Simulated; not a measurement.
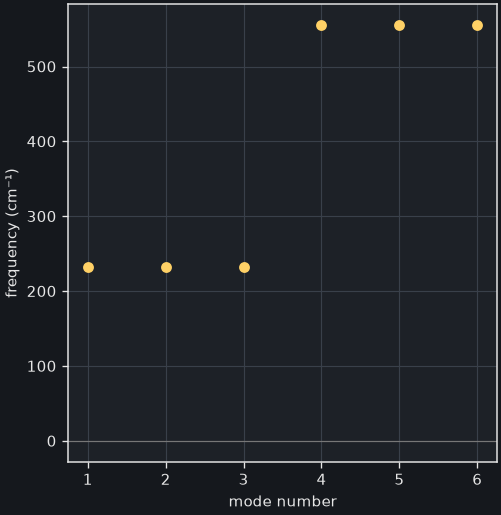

The picture above shows the zone-centre optical phonon frequencies (the three acoustic modes are left out) for ZrO₂, space group Fm-3m (No. 225).

The given structure:
```yaml
crystal:
  lattice:
    - [0.00000, 2.54224, 2.54224]
    - [2.54224, 0.00000, 2.54224]
    - [2.54224, 2.54224, 0.00000]
  atoms:
    - { symbol: Zr, position: [0.00000, 0.00000, 0.00000] }
    - { symbol: O, position: [0.25000, 0.25000, 0.25000] }
    - { symbol: O, position: [0.75000, 0.75000, 0.75000] }
```

Method: harmonic phonon frequencies at the zone centre with atoms at rest in the given cell, without the long-range term of polar modes, the three translations left out, imaginary frequencies are negative; plane waves with PAW datasets, Γ-centred k mesh. Level: PBEsol, no spin polarisation.

- wave cutoff: 420 eV
- k mesh: 8×8×8
- occupations: fixed
- pressure: −3 GPa
- phonon method: linear response

This calculation gives: highest mode 555.4 cm⁻¹ and lowest optical mode 232.4 cm⁻¹.

Now the cell is compressed by 6.6 % in volume, to 10.23 Å³/atom, with shape and atoms relaxed (pressure 16 GPa against −3). How do these quantities change?

The highest mode rises from 555.4 to 615.0 cm⁻¹ (+11 %) and the lowest optical mode rises from 232.4 to 307.0 cm⁻¹ (+32 %). The shift of the highest mode amounts to a Grüneisen parameter of 1.50.

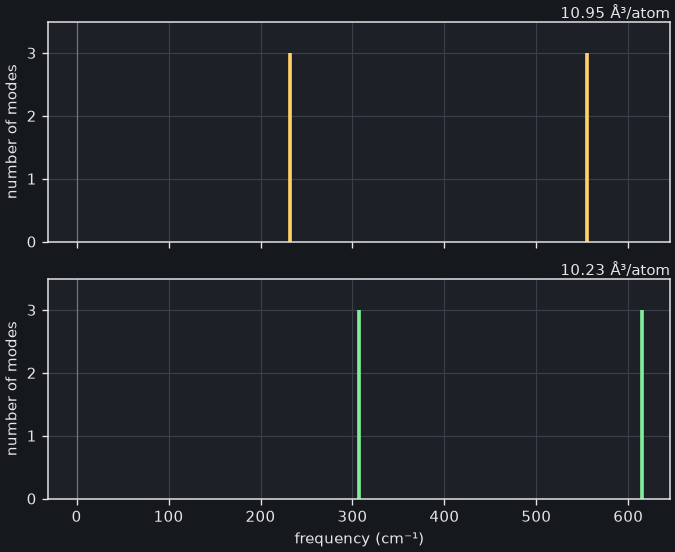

The two results together.

Run times: of two timed runs behind this (PBEsol phonon), the shorter took 6.9 s of wall time and the longer 13 s, on one thread of AMD EPYC 9R45 (Zen 5) or Intel Xeon 6975P-C (Granite Rapids). Launch command: `dft run input.yaml --threads 1 --pin off --max-ram 3072MiB --backend cpu --events-out ev --progress --plain --runs-dir out`. The hosts were shared, and the program was a development build.
